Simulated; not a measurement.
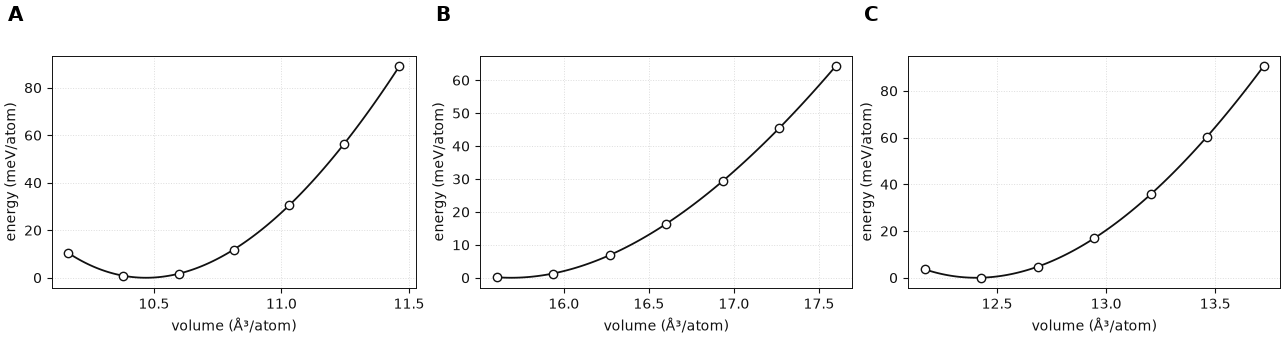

Each panel shows the energy against volume for one of these solids: BaPbO₃, Pm-3m (No. 221); MoN₂, C2/m (No. 12); TaN, Fm-3m (No. 225).

Calculation: plane-wave DFT, no spin polarisation; energies at scaled volumes of the given cell, shape and fractions fixed, counted from the fit's minimum, third-order Birch-Murnaghan fit. Level: PBEsol.

Question: Which panel belongs to which solid?

Answer: A is TaN (energy from 0.86 meV/atom to 88.99 meV/atom, V0 10.47 Å³/atom, B0 357 GPa); B is BaPbO₃ (energy from 0.17 meV/atom to 64.22 meV/atom, V0 15.69 Å³/atom, B0 110 GPa); C is MoN₂ (energy from 0.04 meV/atom to 90.49 meV/atom, V0 12.4 Å³/atom, B0 248 GPa).

For BaPbO₃, limits of the calculation: spin-orbit coupling left out, heavy elements.

For MoN₂, limits of the calculation: shape and atomic fractions are frozen while scaling, which makes layered, chain and framework solids too stiff.

Timing: 3 timed runs behind this (PBEsol equation of state; inputs of 2 to 6 atoms) took 17 s to 2.1 min of wall time each, on one thread of Intel Xeon at 2.3 GHz. The hosts were shared, and the program was a development build.
